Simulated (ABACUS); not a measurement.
## Electronic-structure run, with input and output: Sn

Sn (Fd-3m, 2 atoms in the cell), computed with Kohn-Sham DFT of a periodic cell, r2SCAN, SG15 ONCV 1.2 PBE, no spin polarisation (ABACUS 3.10.1).

The structure derives from an entry of the Crystallography Open Database. It belongs to a series of runs on one base structure; here: bands on the converged density.

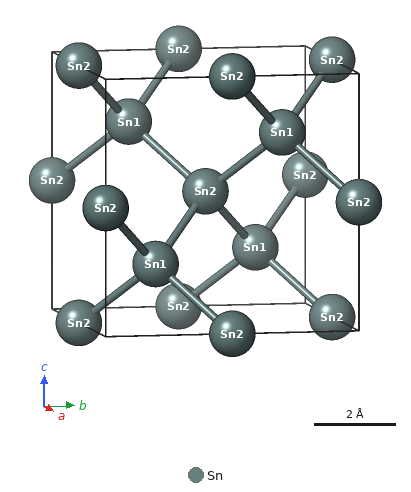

The input geometry (ball-and-stick view of the cell 4 times as large as that of the calculation, set on its symmetry axes, seen slightly off an axis; atoms are numbered from 1 in the order of the input). An atom can appear more than once, as a periodic image. Near neighbours in the periodic cell (some may lie outside the picture): Sn has 4 Sn at 2.80 Å.

### Input
```
INPUT_PARAMETERS
suffix              Sn
calculation         nscf
basis_type          pw
pseudo_dir          ./
symmetry            -1
dft_functional      MGGA_X_R2SCAN+MGGA_C_R2SCAN
ecutwfc             84.0
pseudo_rcut         7
nspin               1
nbands              24
ks_solver           dav
smearing_method     fd
smearing_sigma      0.00367493
scf_thr             1e-08
scf_nmax            100
mixing_type         broyden
mixing_beta         0.7
mixing_tau          1
init_chg            file
pw_diag_thr         1e-07
out_band            1
kpar                4
```

### File STRU
```
ATOMIC_SPECIES
Sn 118.7100 Sn_ONCV_PBE-1.2.upf

LATTICE_CONSTANT
1.8897261246

LATTICE_VECTORS
0.0000000000 3.2333428000 3.2333428000
3.2333428000 0.0000000000 3.2333428000
3.2333428000 3.2333428000 0.0000000000

ATOMIC_POSITIONS
Direct

Sn
0.0
2
0.7500000000 0.7500000000 0.7500000000 1 1 1
0.5000000000 0.5000000000 0.5000000000 1 1 1
```

### File KPT
```
K_POINTS
12
Line
0.00000000 0.00000000 0.00000000 10 // G
0.50000000 0.00000000 0.50000000 10 // X
0.50000000 0.25000000 0.75000000 10 // W
0.37500000 0.37500000 0.75000000 10 // K
0.00000000 0.00000000 0.00000000 10 // G
0.50000000 0.50000000 0.50000000 10 // L
0.62500000 0.25000000 0.62500000 10 // U
0.50000000 0.25000000 0.75000000 10 // W
0.50000000 0.50000000 0.50000000 10 // L
0.37500000 0.37500000 0.75000000 1 // K
0.62500000 0.25000000 0.62500000 10 // U
0.50000000 0.00000000 0.50000000 1 // X
```

Command:
```bash
OMP_NUM_THREADS=1 mpirun -np 4 abacus > log
```

### The program's output
```
ABACUS v3.10.1

               Atomic-orbital Based Ab-initio Computation at UStc

 ------------------------------------------------------------------------------------

 READING GENERAL INFORMATION
                           global_out_dir = OUT.Sn/
                           global_in_card = INPUT
                               pseudo_dir = ./
                              orbital_dir =
                                    DSIZE = 4
                                    GSIZE = 1

 READING UNITCELL INFORMATION
                                    ntype = 1
                  lattice constant (Bohr) = 1.88973
              lattice constant (Angstrom) = 1

 READING ATOM TYPE 1
                               atom label = Sn
                      L=0, number of zeta = 1
                      L=1, number of zeta = 1
                      L=2, number of zeta = 1
             number of atom for this type = 2

                        TOTAL ATOM NUMBER = 2
DIRECT COORDINATES
    atom                   x                   y                   z     mag                  vx                  vy                  vz
taud_Sn1            0.7500000000        0.7500000000        0.7500000000  0.0000        0.0000000000        0.0000000000        0.0000000000
taud_Sn2            0.5000000000        0.5000000000        0.5000000000  0.0000        0.0000000000        0.0000000000        0.0000000000

                          Volume (Bohr^3) = 456.228
                             Volume (A^3) = 67.6059

 Lattice vectors: (Cartesian coordinate: in unit of a_0)
                   +0            +3.23334            +3.23334
             +3.23334                  +0            +3.23334
             +3.23334            +3.23334                  +0
 Reciprocal vectors: (Cartesian coordinate: in unit of 2 pi/a_0)
            -0.154639           +0.154639           +0.154639
            +0.154639           -0.154639           +0.154639
            +0.154639           +0.154639           -0.154639
 The esolver type has been set to : ksdft_pw

                PAO radial cut off (Bohr) = 7

 Read in pseudopotential file is Sn_ONCV_PBE-1.2.upf
                     pseudopotential type = NC
          exchange-correlation functional = PBE
                 nonlocal core correction = 0
                        valence electrons = 14
                                     lmax = 2
                           number of zeta = 0
                     number of projectors = 6
                           L of projector = 0
                           L of projector = 0
                           L of projector = 1
                           L of projector = 1
                           L of projector = 2
                           L of projector = 2
 XC functional updated to : MGGA_X_R2SCAN+MGGA_C_R2SCAN
          exchange-correlation functional = MGGA_X_R2SCAN+MGGA_C_R2SCAN
     initial pseudo atomic orbital number = 0

 SETUP THE ELECTRONS NUMBER
            electron number of element Sn = 14
      total electron number of element Sn = 28
            AUTOSET number of electrons:  = 28
                           occupied bands = 14
                                   NBANDS = 24
                                   NLOCAL = 18

%%%%%%%%%%%%%%%%%%%%%%%%%%%%%%%%%%%%%%%%%%%%%%%%%%%%%%%%%%%%%%%%%%%%%%%%%%%%%%%%%%%%%%%%%%%%%%%%%%%%%%%%%%
 Warning: the number of valence electrons in pseudopotential > 4 for Sn: [Kr] 4d10 5s2 5p2
 Pseudopotentials with additional electrons can yield (more) accurate outcomes, but may be less efficient.
 If you're confident that your chosen pseudopotential is appropriate, you can safely ignore this warning.
%%%%%%%%%%%%%%%%%%%%%%%%%%%%%%%%%%%%%%%%%%%%%%%%%%%%%%%%%%%%%%%%%%%%%%%%%%%%%%%%%%%%%%%%%%%%%%%%%%%%%%%%%%

 SETUP THE PLANE WAVE BASIS
 energy cutoff for charge/potential (unit:Ry) = 336
            fft grid for charge/potential = [ 54, 54, 54 ]
                        fft grid division = [ 1, 1, 1 ]
        big fft grid for charge/potential = [ 54, 54, 54 ]
                                     nbxx = 157464
                                     nrxx = 157464

 SETUP PLANE WAVES FOR CHARGE/POTENTIAL
                    number of plane waves = 47447
                         number of sticks = 1735

 PARALLEL PW FOR CHARGE/POTENTIAL
     PROC   COLUMNS(POT)             PW
        1           1735          47447
 --------------- sum -------------------
        1           1735          47447
                            number of |g| = 426
                                  max |g| = 30.3219
                                  min |g| = 0

----------- Double Check Mixing Parameters Begin ------------
mixing_type: broyden
mixing_beta: 0.7
mixing_gg0: 1
mixing_gg0_min: 0.1
mixing_ndim: 8
----------- Double Check Mixing Parameters End ------------

 SETUP K-POINTS
                                    nspin = 1
                                   nkstot = 102
K-POINTS DIRECT COORDINATES
 KPOINTS    DIRECT_X    DIRECT_Y    DIRECT_Z  WEIGHT
       1  0.00000000  0.00000000  0.00000000  1.0000
       2  0.05000000  0.00000000  0.05000000  1.0000
       3  0.10000000  0.00000000  0.10000000  1.0000
       4  0.15000000  0.00000000  0.15000000  1.0000
       5  0.20000000  0.00000000  0.20000000  1.0000
       6  0.25000000  0.00000000  0.25000000  1.0000
       7  0.30000000  0.00000000  0.30000000  1.0000
       8  0.35000000  0.00000000  0.35000000  1.0000
       9  0.40000000  0.00000000  0.40000000  1.0000
      10  0.45000000  0.00000000  0.45000000  1.0000
      11  0.50000000  0.00000000  0.50000000  1.0000
      12  0.50000000  0.02500000  0.52500000  1.0000
      13  0.50000000  0.05000000  0.55000000  1.0000
      14  0.50000000  0.07500000  0.57500000  1.0000
      15  0.50000000  0.10000000  0.60000000  1.0000
      16  0.50000000  0.12500000  0.62500000  1.0000
      17  0.50000000  0.15000000  0.65000000  1.0000
      18  0.50000000  0.17500000  0.67500000  1.0000
      19  0.50000000  0.20000000  0.70000000  1.0000
      20  0.50000000  0.22500000  0.72500000  1.0000
      21  0.50000000  0.25000000  0.75000000  1.0000
      22  0.48750000  0.26250000  0.75000000  1.0000
      23  0.47500000  0.27500000  0.75000000  1.0000
      24  0.46250000  0.28750000  0.75000000  1.0000
      25  0.45000000  0.30000000  0.75000000  1.0000
      26  0.43750000  0.31250000  0.75000000  1.0000
      27  0.42500000  0.32500000  0.75000000  1.0000
      28  0.41250000  0.33750000  0.75000000  1.0000
      29  0.40000000  0.35000000  0.75000000  1.0000
      30  0.38750000  0.36250000  0.75000000  1.0000
[... 72 further k points ...]

           k-point number in this process = 26
       minimum distributed K point number = 25

[... K-POINTS CARTESIAN COORDINATES: 26 rows ...]

[... K-POINTS DIRECT COORDINATES: 26 rows ...]

 SETUP PLANE WAVES FOR WAVE FUNCTIONS
     energy cutoff for wavefunc (unit:Ry) = 84
              fft grid for wave functions = [ 54, 54, 54 ]
                    number of plane waves = 7119
                         number of sticks = 499

 PARALLEL PW FOR WAVE FUNCTIONS
     PROC   COLUMNS(POT)             PW
        1            499           7119
 --------------- sum -------------------
        1            499           7119

 SETUP NONLOCAL PSEUDOPOTENTIALS IN PLANE WAVE BASIS
 Sn non-local projectors:
 projector 1 L=0
 projector 2 L=0
 projector 3 L=1
 projector 4 L=1
 projector 5 L=2
 projector 6 L=2
      TOTAL NUMBER OF NONLOCAL PROJECTORS = 36

 Init Non-Local PseudoPotential table :
 Init Non-Local-Pseudopotential done.

                                     npwx = 5961

 -------------------------------------------
 NONSELF-CONSISTENT
 -------------------------------------------
                                 init_chg = file
 try to read charge from file
 Read in the charge density: OUT.Sn//Sn-CHARGE-DENSITY.restart
 try to read kinetic energy density from file
 Read in the kinetic energy density: OUT.Sn//Sn-TAU-DENSITY.restart

 PW ALGORITHM --------------- ION=   1  ELEC=   1--------------------------------

 k(1/102) Iter steps (avg)=13 threshold=1e-07
 k(2/102) Iter steps (avg)=15 threshold=1e-07
 k(3/102) Iter steps (avg)=14 threshold=1e-07
 k(4/102) Iter steps (avg)=14 threshold=1e-07
 k(5/102) Iter steps (avg)=13 threshold=1e-07
 k(6/102) Iter steps (avg)=14 threshold=1e-07
 k(7/102) Iter steps (avg)=15 threshold=1e-07
 k(8/102) Iter steps (avg)=20 threshold=1e-07
 k(9/102) Iter steps (avg)=20 threshold=1e-07
 k(10/102) Iter steps (avg)=16 threshold=1e-07
 k(11/102) Iter steps (avg)=15 threshold=1e-07
 k(12/102) Iter steps (avg)=15 threshold=1e-07
 k(13/102) Iter steps (avg)=16 threshold=1e-07
 k(14/102) Iter steps (avg)=16 threshold=1e-07
 k(15/102) Iter steps (avg)=18 threshold=1e-07
 k(16/102) Iter steps (avg)=20 threshold=1e-07
 k(17/102) Iter steps (avg)=21 threshold=1e-07
 k(18/102) Iter steps (avg)=22 threshold=1e-07
 k(19/102) Iter steps (avg)=21 threshold=1e-07
 k(20/102) Iter steps (avg)=22 threshold=1e-07
 k(21/102) Iter steps (avg)=21 threshold=1e-07
 k(22/102) Iter steps (avg)=22 threshold=1e-07
 k(23/102) Iter steps (avg)=20 threshold=1e-07
 k(24/102) Iter steps (avg)=19 threshold=1e-07
 k(25/102) Iter steps (avg)=18 threshold=1e-07
 k(26/102) Iter steps (avg)=18 threshold=1e-07
[... levels at 26 k points of this process ...]

 Density error is 0.00000000000
                          Error Threshold = 1.00000000000e-07
----------------------------------------------------------
     Energy           Rydberg                 eV
----------------------------------------------------------
 E_KohnSham     -239.8589039879      -3263.4478102706
 E_KS(sigma->0) -239.8585164236      -3263.4425371878
 E_Harris       -239.8589039879      -3263.4478102706
 E_band         -15.1447647816       -206.0550958994
 E_one_elec     -101.5720632248      -1381.9588174730
 E_Hartree      62.5786996256        851.4268883388
 E_xc           -28.0677856488       -381.8818150662
 E_Ewald        -172.7969796114      -2351.0235199045
 E_entropy(-TS) -0.0007751286        -0.0105461657
 E_descf        0.0000000000         0.0000000000
 E_exx          0.0000000000         0.0000000000
 E_Fermi        0.6857222842         9.3297303101
----------------------------------------------------------

 charge density convergence is achieved
 final etot is -3263.4478103 eV
 EFERMI = 9.3297303101 eV

 STATE ENERGY(eV) AND OCCUPATIONS    NSPIN == 1
 1/26 kpoint (Cartesian) = 0.0000 0.0000 0.0000 (5961 pws)
       1       -12.2538      0.0196078
       2       -12.2538      0.0196078
       3       -12.2538      0.0196078
       4       -12.1755      0.0196078
       5       -12.1755      0.0196078
       6       -11.8156      0.0196078
       7       -11.8156      0.0196078
       8       -11.8156      0.0196078
       9       -11.7868      0.0196078
      10       -11.7868      0.0196078
      11       -1.99501      0.0196078
      12        8.40821      0.0196078
      13        9.35000     0.00784301
      14        9.35000     0.00784301
      15        9.35000     0.00784301
      16        11.6510    1.34895e-22
      17        11.6510    1.34895e-22
      18        11.6510    1.34895e-22
      19        14.7128    3.43305e-49
      20        18.0572    3.06778e-78
      21        18.0572    3.06777e-78
      22        18.4051    2.91740e-81
      23        18.4051    2.91740e-81
      24        18.4051    2.91739e-81

 2/26 kpoint (Cartesian) = 0.0000 0.015464 0.0000 (5949 pws)
       1       -12.2562      0.0196078
       2       -12.2556      0.0196078
       3       -12.2556      0.0196078
       4       -12.1730      0.0196078
       5       -12.1686      0.0196078
       6       -11.8303      0.0196078
       7       -11.8130      0.0196078
       8       -11.8130      0.0196078
       9       -11.7892      0.0196078
      10       -11.7778      0.0196078
      11       -1.96089      0.0196078
      12        7.93024      0.0196078
      13        9.18601      0.0185601
      14        9.18601      0.0185601
      15        9.81166    1.27776e-06
      16        11.5445    1.13435e-21
      17        11.8578    2.15509e-24
      18        11.8578    2.15509e-24
      19        14.8988    8.31608e-51
      20        17.2867    1.51034e-71
      21        18.0872    1.68431e-78
      22        18.4731    7.47955e-82
      23        18.4731    7.47954e-82
      24        19.0286    1.11933e-86

 3/26 kpoint (Cartesian) = 0.0000 0.030928 0.0000 (5950 pws)
       1       -12.2607      0.0196078
       2       -12.2605      0.0196078
       3       -12.2605      0.0196078
       4       -12.1657      0.0196078
       5       -12.1505      0.0196078
       6       -11.8580      0.0196078
       7       -11.8056      0.0196078
       8       -11.8056      0.0196078
       9       -11.7961      0.0196078
      10       -11.7668      0.0196078
      11       -1.85870      0.0196078
      12        7.16560      0.0196078
      13        8.81185      0.0196072
      14        8.81185      0.0196072
      15        10.5107    1.08292e-12
      16        11.2881    1.91679e-19
      17        12.3596    9.43902e-29
      18        12.3596    9.43901e-29
      19        15.3925    4.28846e-55
      20        16.4309    4.09843e-64
      21        18.1772    2.78258e-79
      22        18.6776    1.25222e-83
      23        18.6776    1.25222e-83
      24        19.5170        0.00000

 4/26 kpoint (Cartesian) = 0.0000 0.046392 0.0000 (5946 pws)
       1       -12.2679      0.0196078
       2       -12.2679      0.0196078
       3       -12.2636      0.0196078
       4       -12.1538      0.0196078
       5       -12.1253      0.0196078
       6       -11.8910      0.0196078
       7       -11.8075      0.0196078
       8       -11.7944      0.0196078
       9       -11.7944      0.0196078
      10       -11.7610      0.0196078
      11       -1.68895      0.0196078
      12        6.37015      0.0196078
      13        8.37815      0.0196078
      14        8.37815      0.0196078
      15        10.9836    8.45767e-17
      16        11.1322    4.32869e-18
      17        13.0033    2.42336e-34
      18        13.0033    2.42336e-34
      19        15.7698    2.26455e-58
      20        16.0865    4.01544e-61
      21        18.3275    1.37624e-80
      22        19.0192    1.35221e-86
      23        19.0192    1.35221e-86
      24        19.8991        0.00000

 5/26 kpoint (Cartesian) = 0.0000 0.061855 0.0000 (5930 pws)
       1       -12.2768      0.0196078
       2       -12.2768      0.0196078
       3       -12.2629      0.0196078
       4       -12.1375      0.0196078
       5       -12.0953      0.0196078
       6       -11.9276      0.0196078
       7       -11.8230      0.0196078
       8       -11.7806      0.0196078
       9       -11.7806      0.0196078
      10       -11.7615      0.0196078
      11       -1.45253      0.0196078
      12        5.57589      0.0196078
      13        7.95588      0.0196078
      14        7.95588      0.0196078
      15        10.6952    2.70660e-14
      16        11.5299    1.52092e-21
      17        13.7142    1.62115e-40
      18        13.7142    1.62115e-40
      19        15.4480    1.41176e-55
      20        16.9060    3.06057e-68
      21        18.5386    2.02116e-82
      22        19.4975        0.00000
      23        19.4975        0.00000
      24        20.3181        0.00000

 6/26 kpoint (Cartesian) = 0.0000 0.077319 0.0000 (5942 pws)
       1       -12.2862      0.0196078
       2       -12.2862      0.0196078
       3       -12.2575      0.0196078
       4       -12.1173      0.0196078
       5       -12.0621      0.0196078
       6       -11.9663      0.0196078
       7       -11.8425      0.0196078
       8       -11.7684      0.0196078
       9       -11.7658      0.0196078
      10       -11.7658      0.0196078
      11       -1.15072      0.0196078
      12        4.79296      0.0196078
      13        7.57541      0.0196078
      14        7.57541      0.0196078
      15        10.4545    3.33528e-12
      16        11.5961    4.04582e-22
      17        14.4575    5.66983e-47
      18        14.4575    5.66983e-47
      19        15.5713    1.19936e-56
      20        17.7965    5.63954e-76
      21        18.8108    8.71952e-85
      22        20.1092        0.00000
      23        20.1092        0.00000
      24        20.8276        0.00000

[... levels at 20 further k points ...]

 --------------------------------------------
 !FINAL_ETOT_IS -3263.447810270634 eV
 --------------------------------------------

 Output bands in file: OUT.Sn/BANDS_1.dat
```

### Key numbers

```tsv
quantity	value
outcome	converged
space group (tolerance 0.01 Å)	Fd-3m (227)
electrons treated	28
hardware	4 threads of Intel Xeon (Sapphire Rapids), 64 GiB of memory available, shared host
wall time	1.7 min (CPU time 6.8 min)
peak memory	0.68 GiB
```
